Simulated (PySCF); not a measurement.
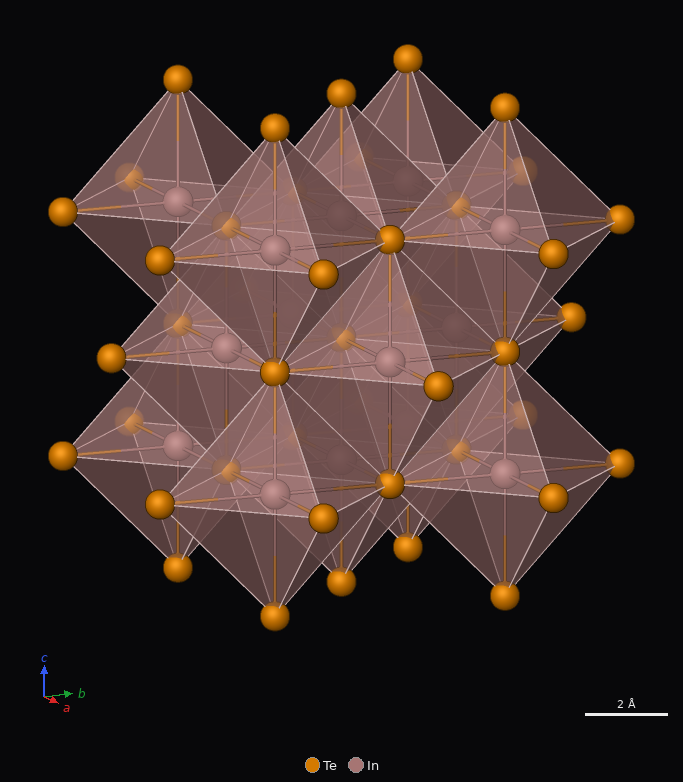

The input geometry (polyhedral view of the cell 4 times as large as that of the calculation, set on its symmetry axes, seen slightly off an axis; polyhedra are completed across the faces of the cell). An atom can appear more than once, as a periodic image.

## Band-structure run, with input and output: InTe

InTe (Fm-3m, 2 atoms in the cell), computed with Kohn-Sham DFT of a periodic cell in Gaussian orbitals, r2SCAN, DZVP-MOLOPT-SR/GTH-PBE (PySCF 2.14.0).

The structure derives from an entry of the Crystallography Open Database. The run did not end well.

### Input file
```python
import json
import numpy as np
from pyscf.pbc import gto, scf, dft, df

cell = gto.Cell()
cell.basis = {'In': 'DZVP-MOLOPT-SR-GTH-q13', 'Te': 'DZVP-MOLOPT-SR-GTH-q6'}
cell.pseudo = {'In': 'GTH-PBE-q13', 'Te': 'GTH-PBE-q6'}
cell.fromfile('InTe.cif')
cell.ke_cutoff = 93  # hartree
cell.exp_to_discard = 0.02
cell.precision = 1e-08
cell.space_group_symmetry = True
cell.symmorphic = False
cell.max_memory = 5040  # MB
cell.verbose = 4
cell.build()

res = {}
kpts = cell.make_kpts([2, 2, 2], space_group_symmetry=True, time_reversal_symmetry=True)
cell.space_group_symmetry = False  # the mesh holds the operations; no search on the supercells of the integral code
mf = dft.KRKS(cell, kpts, xc='r2scan')
mf = mf.multigrid_numint()
mf = mf.smearing(sigma=0.00183747, method='fermi')  # hartree
mf.conv_tol = 1e-07
mf.max_cycle = 60

mf.kernel()
res.update(converged=bool(mf.converged), e_tot=mf.e_tot, nelec=cell.nelectron, nao=cell.nao, mesh=list(map(int, cell.mesh)), a=cell.lattice_vectors().tolist(), coords=cell.atom_coords().tolist(),
           mo_energy=[np.real(x).tolist() for x in mf.mo_energy], mo_occ=[np.real(x).tolist() for x in mf.mo_occ])
res.update(e_free=mf.e_free, e_zero=mf.e_zero)
res.update(kpts=kpts.kpts_scaled_ibz.tolist(), weights=kpts.weights_ibz.tolist())
res['parts'] = {k: float(np.real(v)) for k, v in mf.scf_summary.items() if np.isscalar(v)}
json.dump(res, open('results.json', 'w'))
if not mf.converged:
    raise SystemExit('SCF not converged')

print('levels (eV)')
for i, kp in enumerate(res['kpts'][:40]):
    print('k %7.4f %7.4f %7.4f  ' % tuple(kp), ' '.join('%.3f' % (x * 27.211386) for x in res['mo_energy'][i][:15]))

mf = mf.to_khf()  # unfold to the whole mesh
kpts = mf.kpts
# Mulliken populations
dm, s = np.asarray(mf.make_rdm1()), np.asarray(mf.get_ovlp())
sites = cell.aoslice_by_atom()[:, 2:]
tot = np.einsum('kij,kji->i', dm, s).real / len(kpts)
res['mulliken'] = [cell.atom_charge(i) - tot[a0:a1].sum() for i, (a0, a1) in enumerate(sites)]
print('Mulliken charges', np.round(res['mulliken'], 5))

scaled = np.array([[0.0, 0.0, 0.0], [0.1, 0.0, 0.1], [0.2, 0.0, 0.2], [0.3, 0.0, 0.3], [0.4, 0.0, 0.4], [0.5, 0.0, 0.5], [0.5, 0.125, 0.625], [0.5, 0.25, 0.75], [0.375, 0.375, 0.75], [0.3125, 0.3125, 0.625], [0.25, 0.25, 0.5], [0.1875, 0.1875, 0.375], [0.125, 0.125, 0.25], [0.0625, 0.0625, 0.125], [0.0, 0.0, 0.0], [0.1, 0.1, 0.1], [0.2, 0.2, 0.2], [0.3, 0.3, 0.3], [0.4, 0.4, 0.4], [0.5, 0.5, 0.5], [0.53125, 0.4375, 0.53125], [0.5625, 0.375, 0.5625], [0.59375, 0.3125, 0.59375], [0.625, 0.25, 0.625], [0.5625, 0.25, 0.6875], [0.5, 0.25, 0.75], [0.5, 0.3, 0.7], [0.5, 0.35, 0.65], [0.5, 0.4, 0.6], [0.5, 0.45, 0.55], [0.5, 0.5, 0.5], [0.475, 0.475, 0.55], [0.45, 0.45, 0.6], [0.425, 0.425, 0.65], [0.4, 0.4, 0.7], [0.375, 0.375, 0.75], [0.625, 0.25, 0.625], [0.583333, 0.166667, 0.583333], [0.541667, 0.083333, 0.541667], [0.5, 0.0, 0.5]])  # GXWKGLUWLK,UX
e_kn = mf.get_bands(cell.get_abs_kpts(scaled))[0]
res.update(band_k=np.asarray(scaled).tolist(), bands=np.asarray(e_kn).real.tolist())
for kp, e in zip(scaled, np.asarray(e_kn).real):
    print('k %7.4f %7.4f %7.4f  ' % tuple(kp), ' '.join('%8.3f' % (x * 27.211386) for x in e[:16]))
res['done'] = True
json.dump(res, open('results.json', 'w'))
```

### File InTe.cif
```
data_InTe
_cell_length_a 4.35577777
_cell_length_b 4.35577777
_cell_length_c 4.35577777
_cell_angle_alpha 60.00000000
_cell_angle_beta 60.00000000
_cell_angle_gamma 60.00000000
_space_group_name_H-M_alt 'P1'
_space_group_name_Hall 'P 1'
_space_group_IT_number 1
loop_
_space_group_symop_operation_xyz
'x,y,z'
loop_
_atom_site_label
_atom_site_type_symbol
_atom_site_symmetry_multiplicity
_atom_site_Wyckoff_symbol
_atom_site_fract_x
_atom_site_fract_y
_atom_site_fract_z
_atom_site_occupancy
Te1 Te 1 a 0.5000000000 0.5000000000 0.5000000000 1
In1 In 1 a 0.0000000000 0.0000000000 0.0000000000 1
```

Launched with:
```bash
OMP_NUM_THREADS=4 python -u run.py > log
```

### What the program printed
```
UserWarning: Electron number 19 and spin 0 are not consistent in cell

  warnings.warn('Electron number %d and spin %d are not consistent '
Discarded 0 diffused primitive functions, 0 contracted functions
time reversal: False
k-points in IBZ                         weights
  0:  0.000000,  0.000000,  0.000000    1/8
  1:  0.500000,  0.500000, -0.000000    3/8
  2:  0.500000,  0.500000,  0.500000    4/8

******** <class 'pyscf.pbc.scf.smearing.SmearingKsymAdaptedKRKS'> ********
method = SmearingKsymAdaptedKRKS
initial guess = minao
damping factor = 0
level_shift factor = 0
DIIS = <class 'pyscf.scf.diis.CDIIS'>
diis_start_cycle = 1
diis_space = 8
diis_damp = 0
SCF conv_tol = 1e-07
SCF conv_tol_grad = None
SCF max_cycles = 60
direct_scf = True
direct_scf_tol = 1e-13

******** PBC SCF flags ********
N kpts (BZ) = 8
N kpts (IBZ) = 3
Exchange divergence treatment (exxdiv) = ewald
    madelung (= occupied orbital energy shift) = 0.19693218555253572
    Total energy shift due to Ewald probe charge = -1/2 * Nelec*madelung = -1.87085576275
DF object = <pyscf.pbc.df.fft.FFTDF object>
XC functionals = r2scan
small_rho_cutoff = 0
Uniform grid, mesh = [37 37 37]
Set gradient conv threshold to 0.000316228
nelec by numeric integration = 18.997449976465447
init E= -63.9776893360953
    sigma = 0.00183747  Optimized mu = 0.310851804957  entropy = 2.89558124897e-10
nelec by numeric integration = 18.999999999999524
    Total E(T) = -63.9432717012619  Free energy = -63.9432717012624  E0 = -63.9432717012622
cycle= 1 E= -63.9432717012619  delta_E= 0.0344  |g|= 0.205  |ddm|= 4.59
    sigma = 0.00183747  Optimized mu = 0.318734984111  entropy = 6.11441271277e-09
nelec by numeric integration = 19.0000000000016
    Total E(T) = -63.9449111468414  Free energy = -63.9449111468526  E0 = -63.944911146847
cycle= 2 E= -63.9449111468414  delta_E= -0.00164  |g|= 0.179  |ddm|= 1.03
    sigma = 0.00183747  Optimized mu = 0.313813770477  entropy = 5.16559957252e-10
nelec by numeric integration = 19.000000000000618
    Total E(T) = -63.9507656433765  Free energy = -63.9507656433775  E0 = -63.950765643377
cycle= 3 E= -63.9507656433765  delta_E= -0.00585  |g|= 0.00799  |ddm|= 0.515
    sigma = 0.00183747  Optimized mu = 0.314397144798  entropy = 6.25842033575e-10
nelec by numeric integration = 19.0000000000006
    Total E(T) = -63.9507782773956  Free energy = -63.9507782773967  E0 = -63.9507782773961
cycle= 4 E= -63.9507782773956  delta_E= -1.26e-05  |g|= 0.00109  |ddm|= 0.0293
```

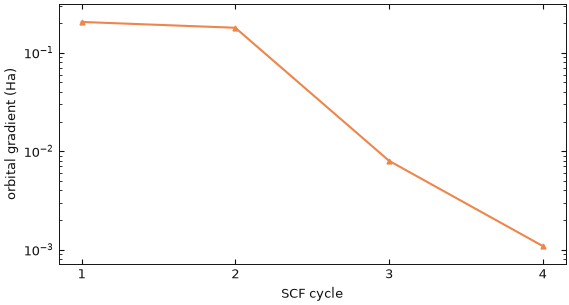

Convergence of the self-consistent field: orbital gradient against the SCF cycle. The run ended after 4 cycles.

```
    sigma = 0.00183747  Optimized mu = 0.31430196034  entropy = 6.03448288406e-10
```

### What the run reported

```json
{"quantity": "outcome", "value": "stopped at the time limit"}
{"quantity": "space group (tolerance 0.01 Å)", "value": "Fm-3m (225)"}
{"quantity": "hardware", "value": "4 threads of Arm Neoverse V1, 24 GiB of memory available, shared host"}
{"quantity": "wall time", "value": "21 min (CPU time 82 min)"}
{"quantity": "peak memory", "value": "4.5 GiB"}
```

### What went wrong

The run was cut off by its time limit, so the output is incomplete. Points of doubt noted for this run: coarse mesh.
